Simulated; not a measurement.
Single-point calculation of MgO (part 2 of 2)

Continued. System: MgO (slab, 32 atoms in the cell). Method: DFT PBE+D3(BJ), scalar-relativistic, plane waves, PAW, no spin polarisation; cutoff 420 eV, 3×3×1 k-mesh, Gaussian smearing of 0.05 eV. The structure derives from an entry of the Crystallography Open Database. It belongs to a series of runs on one base structure; here: the slab at its places in the relaxed adsorbed structure.

### What the program printed, continued
```
  k-point 0: bands = ["-73.7848", "-73.7820", "-73.7817", "-73.7789", "-73.5808", "-73.5779", "-73.5779", "-73.5751", "-73.2475", "-73.2470", "-73.2280", "-73.2185", "-73.1926", "-73.1899", "-73.1899", "-73.1870", "-40.6162", "-40.6124", "-40.6121", "-40.6081", "-40.5323", "-40.5323", "-40.5229", "-40.5229", "-40.4872", "-40.4872", "-40.4817", "-40.4817", "-40.4128", "-40.4090", "-40.4090", "-40.4046", "-40.3297", "-40.3293", "-40.3199", "-40.3199", "-40.2841", "-40.2841", "-40.2786", "-40.2783",
      "-40.0327", "-40.0327", "-40.0223", "-40.0223", "-40.0160", "-40.0122", "-40.0006", "-39.9850", "-39.9797", "-39.9797", "-39.9720", "-39.9720", "-39.9715", "-39.9679", "-39.9679", "-39.9627", "-39.9483", "-39.9480", "-39.9468", "-39.9468", "-39.9333", "-39.9333", "-39.9289", "-39.9287", "-18.0039", "-17.4633", "-16.9679", "-16.9679", "-16.9254", "-16.9226", "-16.8888", "-16.6744", "-16.6462", "-16.6297", "-16.6222", "-16.6222", "-16.3991", "-16.3953", "-16.3281", "-16.1024",
      "-5.2376", "-5.2353", "-5.1830", "-5.1830", "-4.7530", "-4.7530", "-4.6442", "-4.5518", "-4.5506", "-4.4055", "-4.4055", "-4.0641", "-4.0641", "-3.6569", "-3.2020", "-3.2020", "-2.5607", "-2.5440", "-2.5440", "-2.5221", "-2.5063", "-2.4006", "-2.4006", "-2.3282", "-2.3259", "-2.1281", "-2.1281", "-1.7217", "-1.7180", "-1.7180", "-1.7025", "-1.7025", "-1.6349", "-1.6321", "-1.5904", "-1.5904", "-1.5774", "-1.5767", "-1.5210", "-1.4882",
      "-1.4047", "-1.4046", "-1.2253", "-1.2253", "-1.1837", "-1.1837", "-0.9795", "-0.9795", "2.3932", "2.8576", "3.9535", "4.4597", "4.5829", "5.5081", "5.5081", "5.5241", "5.5789", "5.9652", "5.9652", "6.6253", "6.6253", "6.8038", "6.9509", "6.9514", "7.0852", "7.3764", "7.6813", "7.6948", "7.6948", "7.7917", "7.7933", "8.2114", "8.2115", "8.2288", "8.2288", "8.3053", "8.5524", "8.5652", "8.5720", "8.5739"]
  k-point 1: bands = ["-73.7841", "-73.7825", "-73.7811", "-73.7796", "-73.5801", "-73.5787", "-73.5772", "-73.5758", "-73.2473", "-73.2470", "-73.2280", "-73.2185", "-73.1919", "-73.1906", "-73.1892", "-73.1877", "-40.6152", "-40.6131", "-40.6112", "-40.6091", "-40.5299", "-40.5252", "-40.5210", "-40.5126", "-40.4985", "-40.4920", "-40.4859", "-40.4830", "-40.4118", "-40.4099", "-40.4079", "-40.4057", "-40.3271", "-40.3223", "-40.3182", "-40.3096", "-40.2955", "-40.2889", "-40.2827", "-40.2798",
      "-40.0300", "-40.0244", "-40.0223", "-40.0150", "-40.0139", "-40.0120", "-39.9975", "-39.9903", "-39.9867", "-39.9814", "-39.9786", "-39.9724", "-39.9678", "-39.9670", "-39.9602", "-39.9592", "-39.9477", "-39.9475", "-39.9471", "-39.9463", "-39.9431", "-39.9390", "-39.9322", "-39.9299", "-17.8181", "-17.3642", "-17.3157", "-16.9993", "-16.8978", "-16.8538", "-16.7910", "-16.7512", "-16.7068", "-16.6369", "-16.5843", "-16.5521", "-16.4652", "-16.4052", "-16.3269", "-16.1796",
      "-4.9921", "-4.9495", "-4.8141", "-4.7238", "-4.6267", "-4.6236", "-4.5175", "-4.4547", "-4.3008", "-4.2747", "-4.1270", "-4.0186", "-3.8689", "-3.8081", "-3.1617", "-3.0827", "-3.0537", "-3.0300", "-2.7620", "-2.6060", "-2.5517", "-2.3981", "-2.3284", "-2.2759", "-2.2434", "-2.1759", "-2.1461", "-2.1090", "-2.1047", "-2.0866", "-2.0548", "-2.0510", "-1.8609", "-1.8468", "-1.6940", "-1.6648", "-1.5960", "-1.5844", "-1.5843", "-1.5743",
      "-1.4947", "-1.4659", "-1.4546", "-1.3018", "-1.2363", "-1.1755", "-1.1358", "-1.0284", "2.9636", "3.3954", "4.1777", "4.4619", "4.6420", "4.9490", "5.2140", "5.8624", "5.8777", "5.9754", "6.0877", "6.3277", "6.3380", "6.7179", "6.7619", "6.8558", "7.1363", "7.2188", "7.2362", "7.3065", "7.4789", "7.6314", "7.7282", "8.3074", "8.3247", "8.3897", "8.5301", "8.5600", "8.6561", "8.7296", "8.7650", "8.9669"]
  k-point 2: bands = ["-73.7835", "-73.7819", "-73.7817", "-73.7803", "-73.5794", "-73.5779", "-73.5779", "-73.5765", "-73.2471", "-73.2470", "-73.2281", "-73.2186", "-73.1912", "-73.1899", "-73.1898", "-73.1884", "-40.6143", "-40.6123", "-40.6121", "-40.6101", "-40.5190", "-40.5190", "-40.5155", "-40.5139", "-40.4977", "-40.4961", "-40.4936", "-40.4935", "-40.4108", "-40.4089", "-40.4089", "-40.4067", "-40.3162", "-40.3159", "-40.3126", "-40.3109", "-40.2947", "-40.2930", "-40.2907", "-40.2903",
      "-40.0208", "-40.0193", "-40.0174", "-40.0148", "-40.0125", "-40.0117", "-39.9953", "-39.9900", "-39.9886", "-39.9860", "-39.9823", "-39.9812", "-39.9625", "-39.9598", "-39.9598", "-39.9585", "-39.9477", "-39.9468", "-39.9466", "-39.9464", "-39.9422", "-39.9417", "-39.9402", "-39.9397", "-17.6499", "-17.2441", "-17.2420", "-17.1848", "-16.9617", "-16.9117", "-16.9096", "-16.7400", "-16.7065", "-16.5763", "-16.5756", "-16.5233", "-16.4603", "-16.3978", "-16.3965", "-16.2543",
      "-4.5863", "-4.5853", "-4.5306", "-4.5260", "-4.3807", "-4.3675", "-4.2435", "-4.2170", "-3.9467", "-3.9441", "-3.8887", "-3.8322", "-3.8135", "-3.8056", "-3.5908", "-3.1673", "-3.0075", "-3.0029", "-2.9910", "-2.9745", "-2.7908", "-2.6847", "-2.6495", "-2.6453", "-2.4576", "-2.4391", "-2.3095", "-2.3015", "-2.2899", "-2.2112", "-1.9927", "-1.9546", "-1.9501", "-1.9499", "-1.8192", "-1.8171", "-1.8152", "-1.6995", "-1.6948", "-1.6020",
      "-1.5564", "-1.5561", "-1.4465", "-1.4419", "-1.3613", "-1.3487", "-1.3425", "-1.1620", "3.4354", "3.8882", "4.6090", "4.6090", "4.9484", "5.0838", "5.0851", "5.4368", "5.7026", "5.8053", "6.1782", "6.3482", "6.3483", "6.5086", "6.6164", "6.8165", "6.8174", "7.2626", "7.2646", "7.5447", "7.5481", "7.7010", "7.7203", "7.9381", "7.9419", "7.9474", "8.1655", "8.2774", "8.2819", "8.4997", "8.8496", "8.8552"]
```

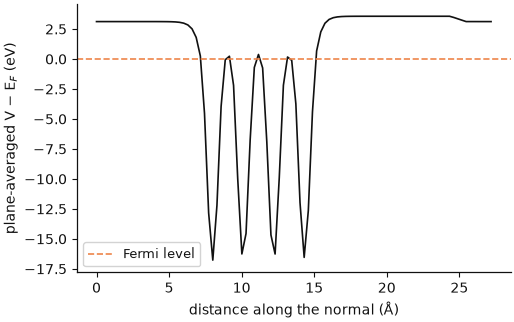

Fig. 1: Plane average of the electrostatic potential energy of an electron across the cell, from the Fermi level. The vacuum level lies 3.57 eV above the Fermi level on the upper side and 3.12 eV on the lower.

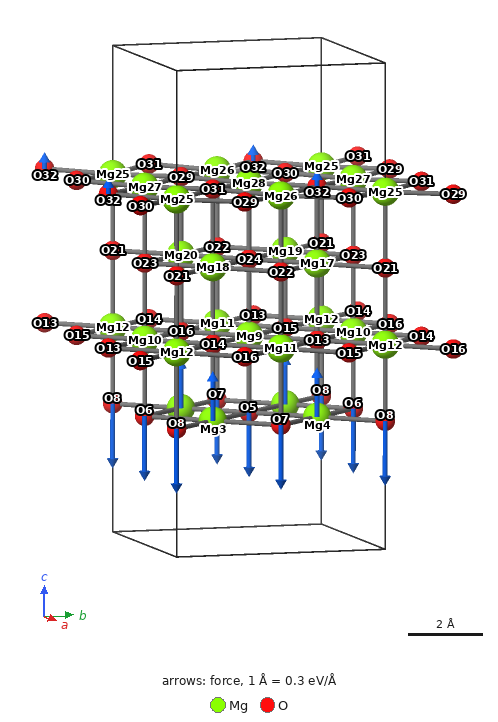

Fig. 2: Forces on the atoms as blue arrows (ball-and-stick view of the cell of the calculation, with the vacuum cut short, seen slightly off an axis; bonded neighbours outside the cell are drawn too; atoms are numbered from 1 in the order of the input); the smallest are left out. The largest act on O5, O6, O7, O8 (0.53 eV/Å); Mg1, Mg2, Mg3, Mg4 (0.41 eV/Å). The geometry is not a stationary point of this energy.

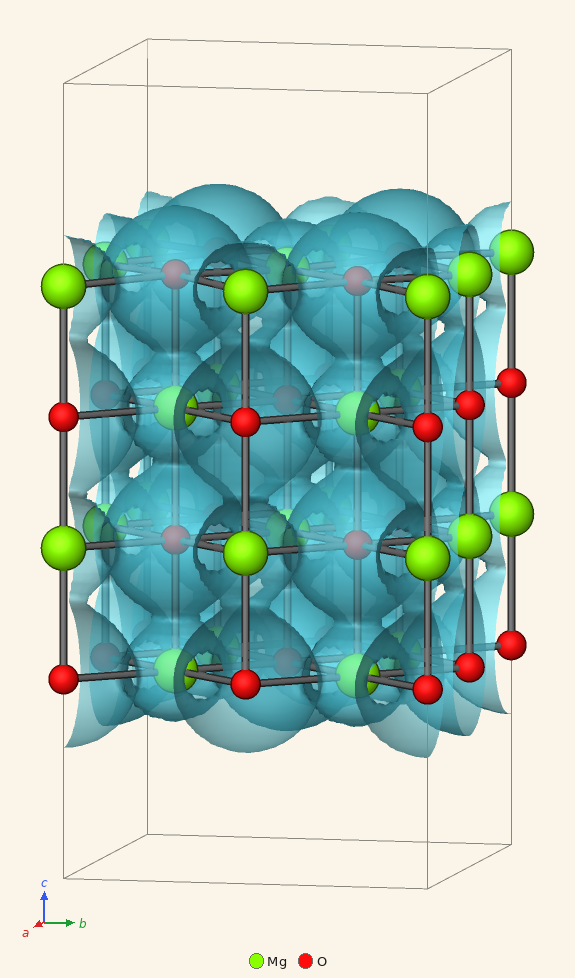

Fig. 3: Isosurface of the valence electron density at 0.2 e/Å³ (cyan), seen slightly off an axis. Sticks mark near contacts. At this value the density is joined into sheets; it holds about 90 % of the electrons treated as valence (semicore included). On the grid the lowest density along these lines, outside the cores, is 0.29 e/Å³ (Mg–O, 2.10 Å) and 0.28 e/Å³ (Mg–O, 2.14 Å). In a PAW calculation such maps are meaningful between the atoms, not at the nuclei.

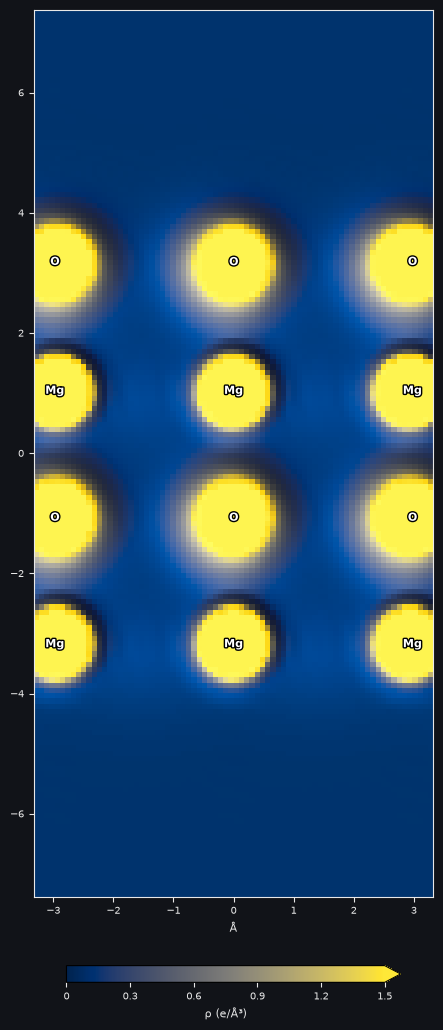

Fig. 4: Valence charge density (pseudo) on the (100) plane of the calculation cell, a cut from vacuum to vacuum. Mg–O (2.10 Å): the density is about 0.34 e/Å³ at the midpoint. Mg–O (2.14 Å): ρ at the midpoint is about 0.33 e/Å³. The density dies away to nearly zero in the vacuum.

The PBE+D3(BJ) single point behind this (32 atoms in its input) took 15 s (wall time) on 4 threads of Arm Neoverse V2, with a peak memory of 2 GiB. The command was `dft run input.yaml --threads 4 --pin off --max-ram 10240MiB --backend cpu --events-out ev --progress --plain --runs-dir out`. The host was shared, so the time is rough. The program was a development build.
